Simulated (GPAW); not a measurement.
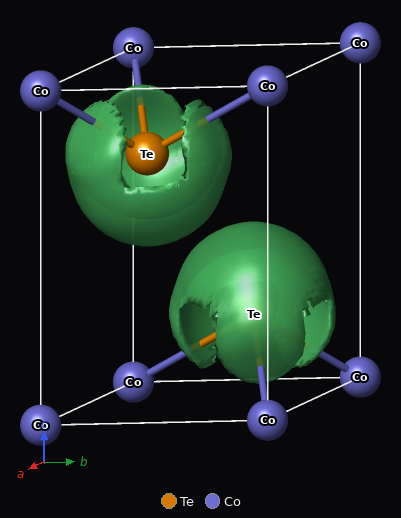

*CoTe2. Isosurface of the electron localisation function at 0.55 (green), seen slightly off an axis. Core shells and regions of very low density are left out. Sticks mark near contacts.*

Space group P-3m1; a structure from a database of computed crystals, not necessarily the ambient phase; spin-polarised.

These are results of GPAW 26.7.0, Kohn-Sham DFT of a periodic cell, PBE, GPAW PAW data sets (gpaw-data 1.2.1), not measurements.

> Identify the bonds, lone pairs and shells in this picture.

The ELF exceeds this value in two regions wrapped around Te (the valence shell of each), counted in one cell of 3 atoms. Regions shared between cells count once. Profiles from the grid: Co–Te (2.54 Å): the ELF reaches about 0.60 near the midpoint.

The PBE single point behind this (3 atoms in its input) needed 1.9 min on one thread of Arm Neoverse V1. The host was shared with other jobs.
